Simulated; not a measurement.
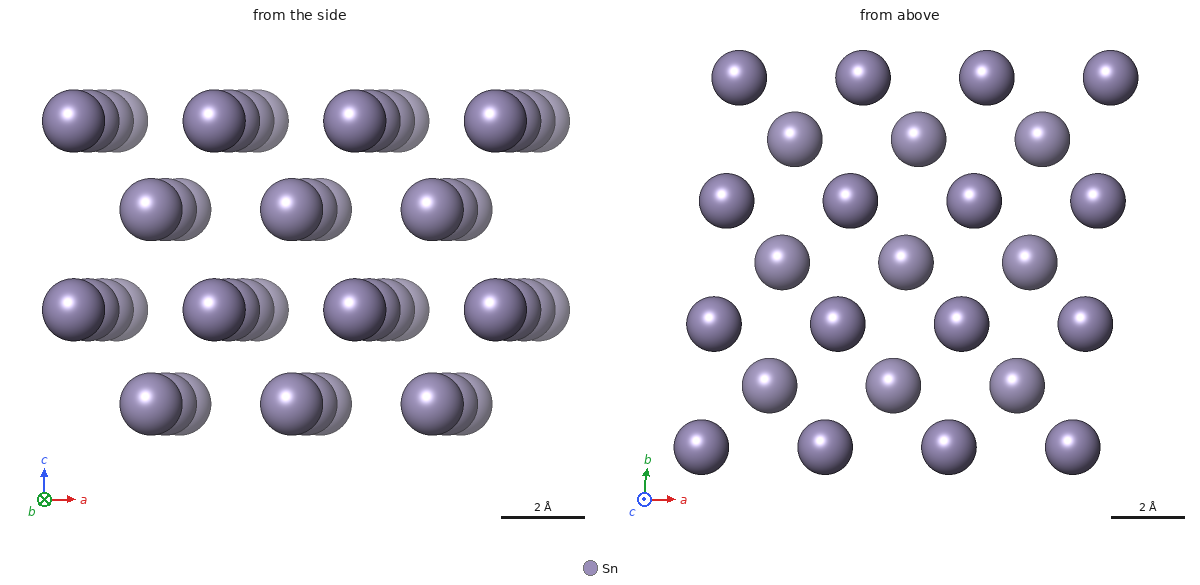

A spheres-only picture of a periodic slab, seen from the side and from above. The surface normal points up in side views; the vacuum is left out. 3×3 cells are drawn in the plane, with atoms at the edges repeated.

The cell holds 4 Sn. The slab was cut from bulk Sn (I4/mmm).

**Read the thickness off the scale bar.**

About 7 Å from the lowest to the highest atom.

**Give the sequence of planes from the top.**

Four planes: Sn / Sn / Sn / Sn.

**On which plane does the slab lie?**

(1 1 0).

The calculation used DFT PBEsol, scalar-relativistic, plane waves, PAW, with 420 eV cutoff, a 9×9×1 k-point grid, Gaussian smearing of 0.1 eV, no spin polarisation.

**Predict the work functions of both surfaces.**

4.20 eV at the top and 4.15 eV at the bottom.

Provenance: a structure as deposited in the Crystallography Open Database, from which, or from its relaxed cell, a slab was cut. The atoms were relaxed in a fixed cell with DFT PBEsol, scalar-relativistic, plane waves, PAW, but for two held in place.

Timing: a run of the PBEsol relaxation behind this (4 atoms in its input) needed 35 s (wall time) on 2 threads of Intel Xeon Platinum 8488C (Sapphire Rapids), with a peak memory of 0.62 GiB. The host was shared with other jobs. The program was a development build.
